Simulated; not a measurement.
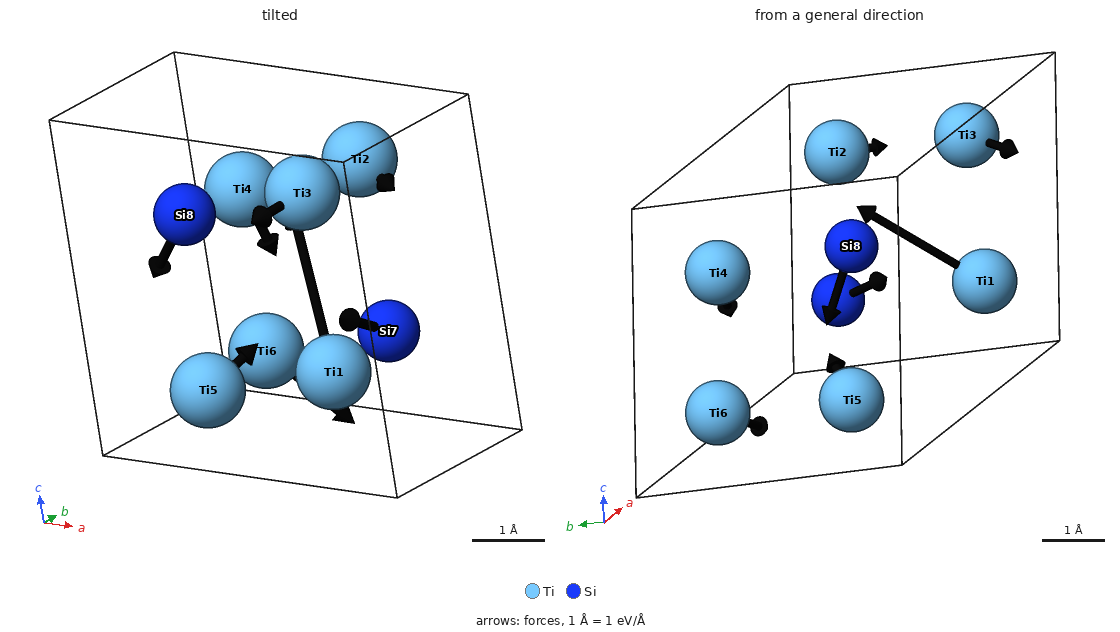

Shown here is a spheres-only view of the crystal, taken slightly off an axis and from a general direction. The cell (the run's own, in a reduced setting) is outlined; an atom on or near a face, edge or corner is repeated at each equivalent position. The arrows are the computed forces on the atoms.

System: Ti3Si. Calculation details: DFT PBEsol, scalar-relativistic, plane waves, PAW; a plane-wave cutoff of 420 eV, k-points about 0.14 Å⁻¹ apart, Gaussian smearing of 0.15 eV, no spin polarisation.

**Has this structure been optimised to equilibrium?**

No. The atoms still feel forces of up to about 2 eV/Å, far above a usual threshold of 0.01 to 0.03 eV/Å.

**Which atom is furthest from force balance?**

Ti1, about 2 eV/Å.

Provenance: a structure listed in the Materials Project. The cell was then strained or its atoms displaced on purpose. A calculation with the program used it as input.

Timing: the PBEsol single point behind this (8 atoms in its input) took 7.4 min of wall time on 2 threads of Arm Neoverse N1, with a peak memory of 2.7 GiB. The host was shared with other jobs. The program was a development build.
